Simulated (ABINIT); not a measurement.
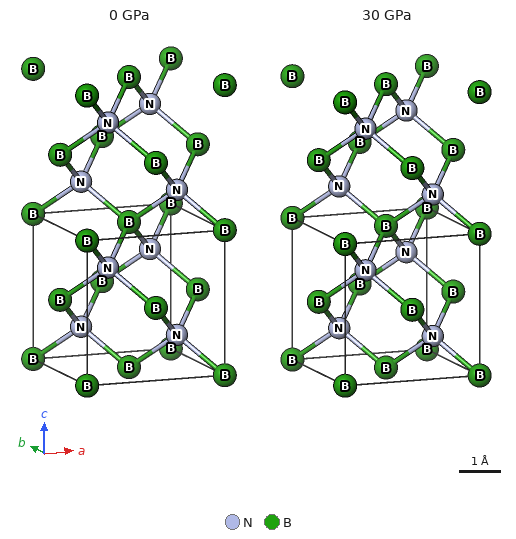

A crystal of BN (set up in F-43m), relaxed (cell and atoms) at several target pressures. The picture shows the first and the last member. A ball-and-stick model of the conventional cell (4 times the calculation's cell), repeated 1 × 1 × 2 with one cell outlined, seen slightly off an axis. Lengths and directions refer to the drawn axes.

Computed with ABINIT 10.8.3: PBE, JTH PAW PBE v2.0. Settings: plane-wave cutoff 707.5 eV; k-point mesh 13 × 13 × 13; occupations fermi-dirac; smearing width 0.05 eV; no spin polarisation.

```csv
pressure (GPa),volume (Å³/atom),a (Å)
0,5.955,3.625
5,5.877,3.609
10,?,?
20,5.669,3.566
30,5.548,3.541
```

Estimate the missing row from the others, and compare with the calculation.

Answer. Murnaghan's form V = V₀(1 + B′P/B₀)^(−1/B′), with V₀ = 5.955 Å³ from the row at zero pressure, fits the other rows with B₀ = 370 GPa and B′ = 3.75 (largest miss 0.000 Å³). At 10 GPa it gives 5.955 × (1 + 3.75 × 10/370)^(−1/3.75) = 5.804 Å³ per atom. The calculation gives 5.804 Å³/atom (a = 3.594 Å). The estimate is right to the digits shown. From the first member to the last: B–N 1.570 → 1.533 Å.

The whole series:

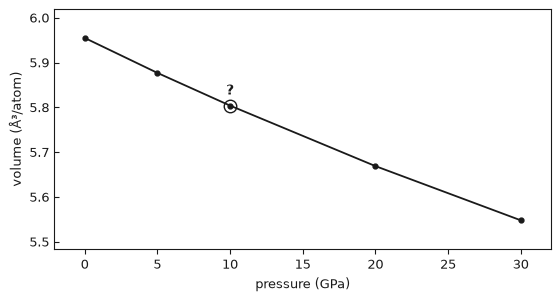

Time and hardware: 5 timed runs behind this (PBE cell relaxation; inputs of 2 atoms) needed 32 to 48 s of wall time each (median 46 s), on one thread of Arm Neoverse V1. Launch command: `abinit run.abi > log 2>&1`. The hosts were shared with other jobs, which can slow a run.
